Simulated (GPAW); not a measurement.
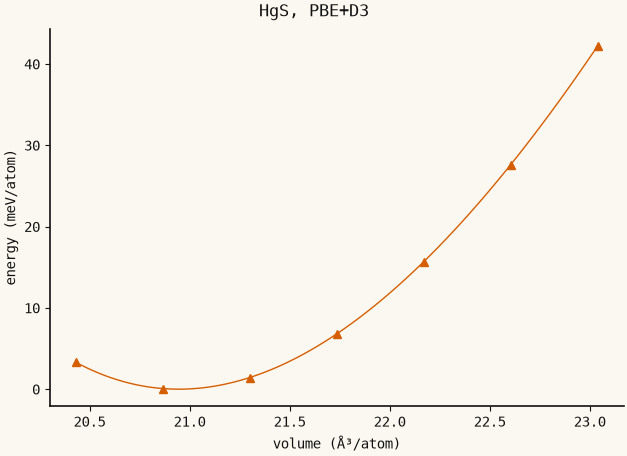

The plot gives the computed energy against volume for HgS, space group Fm-3m (No. 225).

Starting cell:
```cif
data_structure
_symmetry_space_group_name_H-M 'P 1'
_symmetry_Int_Tables_number 1
_cell_length_a 3.9467
_cell_length_b 3.9467
_cell_length_c 3.9467
_cell_angle_alpha 60.000
_cell_angle_beta 60.000
_cell_angle_gamma 60.000
_cell_volume 43.47
loop_
_atom_site_label
_atom_site_type_symbol
_atom_site_fract_x
_atom_site_fract_y
_atom_site_fract_z
_atom_site_occupancy
Hg1 Hg 0.00000 0.00000 0.00000 1
S1 S 0.50000 0.50000 0.50000 1
```

Method: PAW DFT in plane waves, on a grid or in atomic orbitals, no spin polarisation; energies at scaled volumes of the given cell, shape and fractions fixed, counted from the fit's minimum, third-order Birch-Murnaghan fit (GPAW 26.7.0). Level: PBE with D3.

k mesh 7×7×7; occupations Fermi–Dirac; smearing width 0.05 eV; potentials GPAW PAW data sets (gpaw data 1.2.1); wave cutoff 600 eV; program settings basis pw.

This calculation gives: equilibrium volume 20.95 Å³/atom and bulk modulus 79.4 GPa.

Now the level changes from PBE with D3 to PBE with D4. The second calculation uses k mesh 7×7×7. What happens?

The equilibrium volume hardly changes (20.95 and 20.88 Å³/atom) and the bulk modulus falls from 79.4 to 76.3 GPa (−3.9 %).

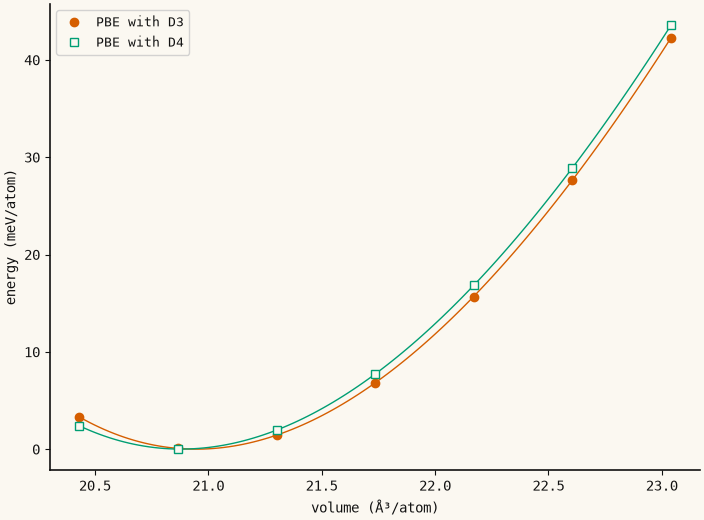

The two results together.

For both, limits of the calculation: spin-orbit coupling left out, heavy elements.

V0 and the bulk modulus come from third-order Birch–Murnaghan fits.

Wall time of the runs with 2 atoms in the input: PBE+D4 equation of state, 74 s; PBE+D3 equation of state, 76 s. They ran on one thread of Arm Neoverse V2. The times give a sense of scale, and aren't a controlled comparison. The hosts were shared, so the times are rough.
